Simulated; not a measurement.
The compound is AlGaAs2 (space group R3m, No. 160), taken as the input geometry of an electronic-structure calculation (not necessarily at equilibrium).

```cif
data_structure
_symmetry_space_group_name_H-M 'R3m:H'
_symmetry_Int_Tables_number 160
_cell_length_a 4.0113
_cell_length_b 4.0113
_cell_length_c 19.6376
_cell_angle_alpha 90.000
_cell_angle_beta 90.000
_cell_angle_gamma 120.000
_cell_volume 273.65
loop_
_atom_site_label
_atom_site_type_symbol
_atom_site_symmetry_multiplicity
_atom_site_Wyckoff_symbol
_atom_site_fract_x
_atom_site_fract_y
_atom_site_fract_z
_atom_site_occupancy
Al1 Al 3 a 0.66667 0.33333 0.33309 1
Ga1 Ga 3 a 0.33333 0.66667 0.16680 1
As1 As 3 a 0.00000 0.00000 0.12484 1
As2 As 3 a 0.33333 0.66667 0.29194 1
```

Describe how the polyhedra about Al and Ga are linked (bonds: Al–As below 2.8 Å and As–Ga below 2.8 Å).

Al: AlAs4 tetrahedron, sharing corners with twelve neighbours; Ga: GaAs4 tetrahedron, sharing corners with twelve neighbours.

They form a three-dimensional framework of corner-sharing tetrahedra.

Centre to centre across a shared corner: 4.00 to 4.02 Å.

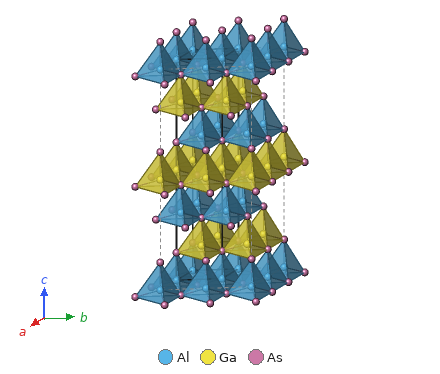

Polyhedra are drawn about Al and Ga (bonds: Al–As below 2.8 Å and As–Ga below 2.8 Å); other atoms are plain spheres.

Run time: the PBE single point behind this (16 atoms in its input) took 2.6 s (wall time) on 4 threads of Intel Xeon 6975P-C (Granite Rapids). The command was `dft run input.yaml --threads 4 --pin off --max-ram 5120MiB --backend cpu --events-out ev --progress --plain --runs-dir out`. The host was shared, and the program was a development build.
